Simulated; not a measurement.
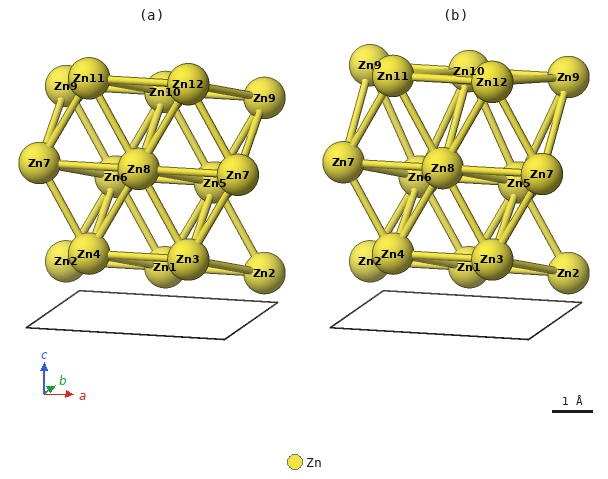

The structure of a slab of composition Zn (cut from the P6_3/mmc phase) before (left) and after (right) a constrained relaxation, at one scale.

The picture is a ball-and-stick view of the cell of the calculation, outlined in the plane, without the vacuum, seen slightly off an axis.

Case: clean slab, lower planes held. The slab is the (1 0 0) face of Zn. 6 atoms are held fixed.

Method: DFT PBE+D3(BJ), scalar-relativistic, plane waves, PAW.

Input file:
```yaml
crystal:
  lattice:
    - [5.2355063852, 0.0, 0.0]
    - [0.0, 4.8035762428, 0.0]
    - [0.0, 0.0, 21.2897617865]
  atoms:
    - { symbol: Zn, position: [0.5, 0.75, 0.3757674736] }
    - { symbol: Zn, position: [0.0, 0.75, 0.3757674736] }
    - { symbol: Zn, position: [0.75, 0.25, 0.4112624811] }
    - { symbol: Zn, position: [0.25, 0.25, 0.4112624811] }
    - { symbol: Zn, position: [0.75, 0.75, 0.4822524962] }
    - { symbol: Zn, position: [0.25, 0.75, 0.4822524962] }
    - { symbol: Zn, position: [0.0, 0.25, 0.5177475038] }
    - { symbol: Zn, position: [0.5, 0.25, 0.5177475038] }
    - { symbol: Zn, position: [0.0, 0.75, 0.5887375189] }
    - { symbol: Zn, position: [0.5, 0.75, 0.5887375189] }
    - { symbol: Zn, position: [0.25, 0.25, 0.6242325264] }
    - { symbol: Zn, position: [0.75, 0.25, 0.6242325264] }
basis:
  ecutwfc: 420
kpoints:
  mp_grid: { grid: [4, 4, 1] }
hamiltonian:
  xc: pbe
  dispersion: d3bj
scf:
  occupations: { method: gaussian, width: 0.1 }
output:
  forces: true
  eigenvalues: true
relax:
  adjacent_minimum: "off"
  f_tol: 0.03
  max_steps: 70
  constraints: [{ sites: [0, 1, 2, 3, 4, 5] }]
efield:
  axis: 3
  dipole_correction: true
  ramp_width: 0.04
```

Launched with:
```bash
dft run input.yaml --threads 4 --pin off --max-ram 12288MiB --backend cpu --events-out ev --progress --plain --runs-dir out
```

Summarise the run.

Answer. The largest moves, 0.54 Å, are those of Zn9 and Zn10. Zn9 goes along the normal (+c). The cell stays as it was. Among the contacts that change: Zn5–Zn10 2.618 → 3.097 Å, Zn7–Zn9 2.838 → 3.146 Å, Zn10–Zn11 2.838 → 2.749 Å, Zn7–Zn11 2.618 → 2.654 Å. Bond angles that change, for instance: Zn11–Zn9–Zn12 149.1° → 168.4°, Zn11–Zn9–Zn11 115.6° → 121.8°. The energy falls by 0.340 eV per cell of the calculation in 4 accepted moves (5 points after the start). Largest force component left free by the constraints: 0.79 eV/Å at the start, 0.0083 eV/Å at the end. 1 step only repeated the SCF at the same geometry. The run took 56 s on 4 threads of Intel(R) Xeon(R) Platinum 8488C (Sapphire Rapids) (shared host), peak memory 1.4 GiB.
